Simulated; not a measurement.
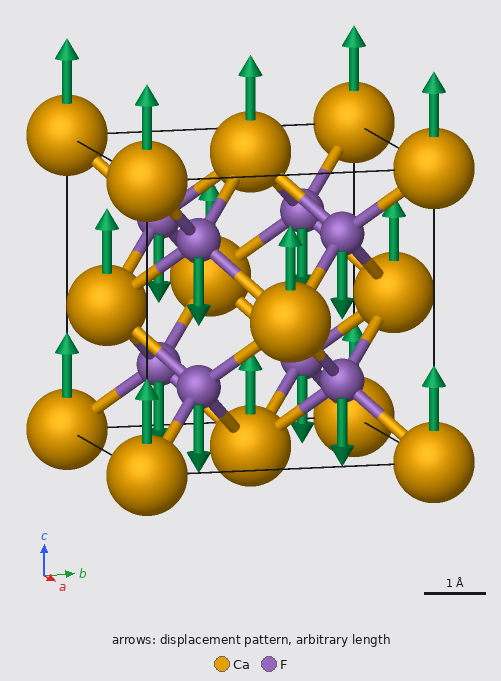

The lowest optical mode of crystalline CaF2 relaxed at 50 GPa, space group Fm-3m (No. 225), at the zone centre. Displacements are drawn as green arrows; their common scale and sign are arbitrary. A ball-and-stick model of the conventional cell (4 times the calculation's cell), seen slightly off an axis. Lengths and directions refer to the drawn axes.

These are results of DFT PBE, scalar-relativistic, plane waves, PAW, not measurements. Set-up: plane-wave cutoff 420 eV; k-point mesh 8 × 8 × 8; occupations fixed; target pressure 50 GPa; no spin polarisation.

Frequencies are those without the non-analytic (LO–TO) term.

Q: Is the structure stable against all modes at this point?

A: Yes: this softest mode has a real frequency, and so have all others here. That speaks for this wave vector alone: the rest of the zone isn't judged here. This is the T₁u mode (triply degenerate; one member of the set is drawn) at 13.6 THz, the lowest optical level, infrared-active by symmetry. The F sublattice moves against the Ca sublattice, along c; the kinetic energy is shared as F 51 %, Ca 49 %. Its infrared intensity is 22 (D/Å)²/amu for the set. The value is the transverse one; the longitudinal partner lies at 638 cm⁻¹.

Run time: a run of the PBE phonon calculation behind this took 45 s of wall time on one thread of Intel Xeon at 2.5 GHz (Skylake/Cascade Lake), with a peak memory of 0.49 GiB. Command: `dft run input.yaml --threads 1 --pin off --max-ram 3072MiB --backend cpu --events-out ev --progress --plain --runs-dir out`. The host was shared, so the time is rough. The program was a development build.
